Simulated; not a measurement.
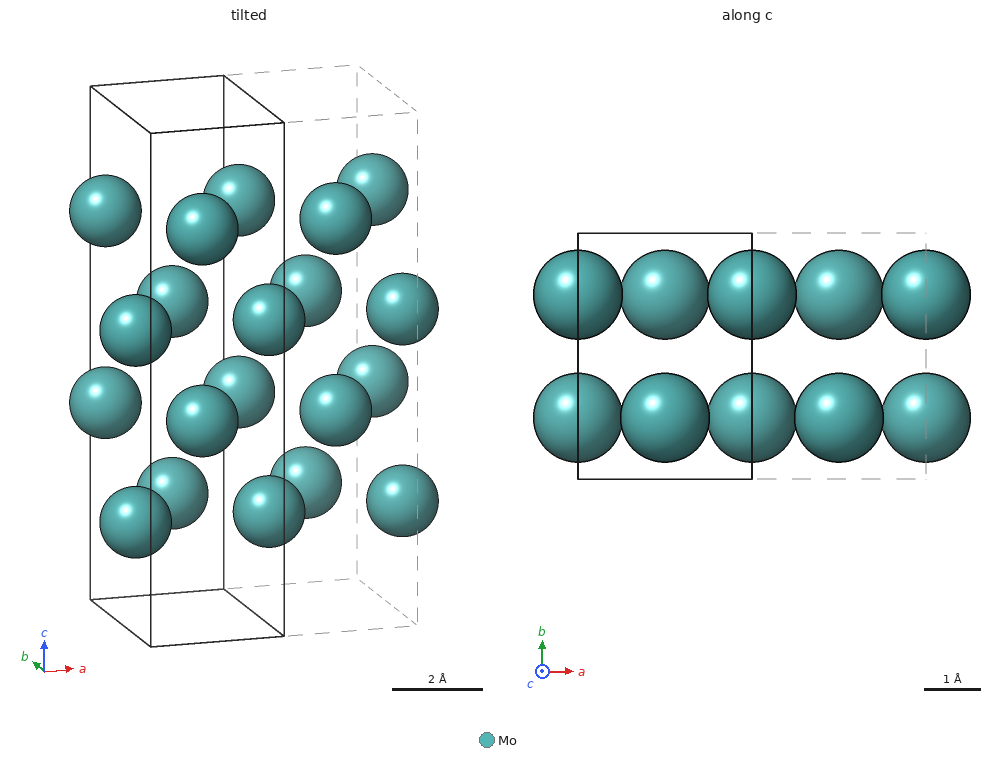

This spheres-only model is shown slightly off an axis and along the c axis. The drawing covers 2×1×1 cells, and the solid lines enclose one conventional unit cell. Cell: a = 3.129 Å, b = 4.426 Å, c = 11.851 Å, α = 90.00°, β = 90.00°, γ = 90.00°.

Caption:

- The element is molybdenum.
- The lattice is base-centred orthorhombic and the space group Cmme (No. 67).
- The cell holds eight atoms.
- Mo takes two kinds of site: 4g with six Mo at about 2.7 Å; 4g with eight Mo in a cubic arrangement at about 2.7 Å. Some metal-metal contacts may not be counted.

It goes back to a structure as deposited in the Crystallography Open Database. The crystal was then opened or pressed together across a cut. An electronic-structure calculation with the program was run on it.

At this level of theory the cell isn't at rest (stretched, at -8 GPa), so its distances can differ from those at equilibrium, the more so the softer the solid.

Run time: the PBEsol single point behind this (4 atoms in its input) took 2.4 min of wall time on 2 threads of AMD EPYC (Zen 3), with a peak memory of 1.3 GiB. The host was shared, and the program was a development build.
